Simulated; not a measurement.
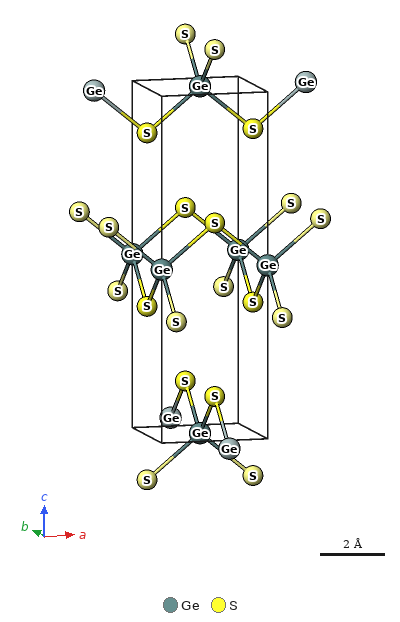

**Figure 1.** The input geometry (ball-and-stick view of the cell of the calculation, seen slightly off an axis; neighbours outside the cell are drawn fainter). Near neighbours in the crystal (not all of them lie inside the picture): Ge has 4 S at 2.24 Å; S has 2 Ge at 2.24 Å.

# Single-point calculation of GeS2

The run: single-point calculation of GeS2 (6 atoms in the cell). Method and program: DFT, PBEsol, plane waves, PAW, no spin polarisation.

The structure derives from a Materials Project entry. The run did not end well.

The input:
```yaml
crystal:
  lattice:
    - [3.4704184732, 0.0, 0.0]
    - [0.0, 3.4704184732, 0.0]
    - [0.0, 0.0, 11.0750715387]
  atoms:
    - { symbol: Ge, position: [0.0, 0.0, 0.5] }
    - { symbol: Ge, position: [0.5, 0.5, 0.0] }
    - { symbol: S, position: [0.0, 0.5, 0.8717500451] }
    - { symbol: S, position: [0.0, 0.5, 0.3717500451] }
    - { symbol: S, position: [0.5, 0.0, 0.6282499549] }
    - { symbol: S, position: [0.5, 0.0, 0.1282499549] }
basis:
  ecutwfc: 420
kpoints:
  mp_grid: { grid: [8, 8, 2] }
hamiltonian:
  xc: pbesol
scf:
  occupations: { method: fixed }
  max_iter: 3
output:
  forces: true
  eigenvalues: true
  stress: true
```

Hardware: 2 threads of Intel Xeon (Sapphire Rapids), 64 GiB of memory available, shared host.

Command:
```bash
dft run input.yaml --threads 2 --pin off --max-ram 7168MiB --backend cpu --events-out ev --progress --plain --runs-dir out
```

What the program printed:
```
Engine: dft, x86_64-unknown-linux-gnu
Pseudopotentials: kind: paw
Pseudopotential: Ge, paw, valence charge 14, recommended cutoff 420 eV (normal), Ge.paw
Pseudopotential: S, paw, valence charge 6, recommended cutoff 420 eV (normal), S.paw
Functional definition: PBEsol
  exchange = pbesol_x
  correlation = pbesol_c
Crystal: 6 atoms, lattice volume = 133.386 Å³
Basis set: ecut = 420 eV, 2593 PW (Γ), exchange–correlation on 48×48×150 points (8 copies of the dense FFT grid, shifted against one another)
Bands: 32, of which v1, the nominal top of the filled ones, is band 26 counted from 1 (25 counted from 0)
Symmetry: 16 space group operations
Space group: P42/nmc (ITA 137), of the structure as read, at distance tolerance 5.1e-5 Å
k-points: 30 of 128
Non-local potential: Ge, projectors of the file, l = 0: 2, l = 1: 2, l = 2: 3, l = 3: 1
Non-local potential: S, projectors of the file, l = 0: 2, l = 1: 2, l = 2: 2
PAW form: soft (Blöchl's): semilocal exchange-correlation on the pseudo side does not see the compensation charge
PAW frozen core: Ge, regenerated for the run's functional, and the local potential with it (the file was generated under x = pbe(κ = 0.804, μ = 0.2195149727645171), c = pbe(β = 0.06672455060314922))
PAW frozen core: S, regenerated for the run's functional, and the local potential with it (the file was generated under x = pbe(κ = 0.804, μ = 0.2195149727645171), c = pbe(β = 0.06672455060314922))
PAW one-centre angular grid: Ge, 590 points (default); XC on 64 Gauss nodes
PAW one-centre angular grid: S, 110 points (default); XC on 64 Gauss nodes
Initial density: superposition of atomic densities (neutral atoms: chi_scale 0, normalization atom), corrected by the library's trained network
Initial wavefunctions: pseudopotential atomic-orbital guess
Functional: x = pbesol(κ = 0.804, μ = 0.12345679012345678), c = pbesol(β = 0.046)
SCF iter   1: F=—  HF=-12048.362153 eV  |F-HF|=—  |Δ(HF+E_count)|=         —  Δρ=4.09e-3  dr2=3.49e-2  ethr=1.77e-3  ⟨swp⟩=7.2  Hψ=9187  notcnv=0
preconditioner: auto → Resta (q_TF=auto, 2.332 Å⁻¹)  ε∞=4.7  [insulator: Δε(μ)=0.973 eV  Ē_g=9.478 eV  n_scr=28 (ndim 8)  ℏωp=18.2 eV  f_vac=0.012  ε∞_Penn≈4.7]
SCF iter   2: F=—  HF=-12048.353630 eV  |F-HF|=—  |Δ(HF+E_count)|=   8.52e-3  Δρ=1.64e-3  dr2=4.78e-3  ethr=6.71e-5  ⟨swp⟩=5.0  Hψ=5434  notcnv=0
SCF iter   3: F=—  HF=-12048.353309 eV  |F-HF|=—  |Δ(HF+E_count)|=   3.20e-4  Δρ=4.58e-4  dr2=3.17e-4  ethr=9.19e-6  ⟨swp⟩=4.4  Hψ=5281  notcnv=0
Error: did not converge after 3 iterations: dr2 = 3.17e-4 (threshold 1.00e-7), under the density mixer `msr1`, which `scf.mixing.algorithm: auto` chose by the deck's other keys (type `scf.mixing.algorithm: msr1` to keep it); at k-index 0, counted from 0 in this SCF's own list of k-points, the highest band that the last eigensolve's fill by count filled, 5.354715 eV, and the lowest that it left empty, 6.599232 eV, lay 1.245e0 eV apart, the closest at any k-point: where those lie closer than the levels still move from one iteration to the next, and no symmetry of the run holds them equal, such a fill need not settle, and opposed starting moments at zero total moment, or else a narrow smearing, may settle it (`scf.occupations.method`, Limitations, in the input reference); raise `scf.max_iter`, which need not help a stalled SCF, or adjust the mixing (`scf.mixing`) or, under a smearing, its width (`scf.occupations.width`, in either direction: another width is another result); this SCF holds its density and magnetisation to the symmetry operations that it keeps, and cannot end on a state that breaks one of them: if the state sought breaks one, re-run with `crystal.symmetry.detect: false`, without `crystal.symmetry.time_reversal: true`, on a non-collinear deck whose state breaks time reversal, with `crystal.symmetry.time_reversal: false` beside it (there exact exchange or a DFT+U term alone can polarise the run; a magnetic state wants starting moments), where the deck allows it (that run may end on another state, and need not converge either); this run sums exchange and correlation on more points than the dense box has (`basis.xc_grid`), where a deck that converges on the dense box may not converge: try another level (where the key is left out runs that use forces, runs that use the stress, dielectric runs by a finite field, finite-displacement phonons, runs of phonons.displacement_patterns under a GGA or a meta-GGA, phonons by method: dfpt, dielectric runs by the response, runs on support functions, runs on PAW files under a meta-GGA or a hybrid on one, runs at kind: all_electron or under a hybrid on a GGA, runs under a text's formulas of a gradient, and runs on PAW files that evaluate rPW86 or Becke's exchange or LYP's correlation can take a finer level, which can go by the root key accuracy; a number is taken as typed), or, where it is served, `1`, the dense box, on which forces and the stress change with where the atoms sit on the grid; a lower level also moves a field's Born charges, by the response (dielectric, § Limitations, in the input reference) or by a finite field; under a meta-GGA, try another mixer (`scf.mixing.algorithm: anderson` or `broyden`); mind that the stability of the state on which such a run converges can go unchecked at the default of `scf.lower_state_search`; see `basis.xc_grid`, Limitations — the other mixer that `auto` picks from is left to try (`scf.mixing.algorithm: broyden`); it can need more iterations, either can converge an SCF that the other leaves open, and the two can end on different states; the input reference at `scf.mixing.algorithm` says more, and from which start to try it
```

What the run reported:

| quantity | value |
| --- | --- |
| outcome | not converged |
| space group (tolerance 0.01 Å) | P4₂/nmc (137) |
| wall time | 2.5 s (CPU time 4.7 s) |
| peak memory | 0.45 GiB |

What went wrong:

A setting was made wrong on purpose: too few SCF iterations. The cap is below what the field needs. The run did not converge: “did not converge after 3 iterations: dr2 = 3.17e-4 (threshold 1.00e-7), under the density mixer `msr1`, which `scf.mixing.algorithm: auto` chose by the deck's other keys (type `scf.mixing.algorithm: msr1` to keep it) …” Its last values are not results.
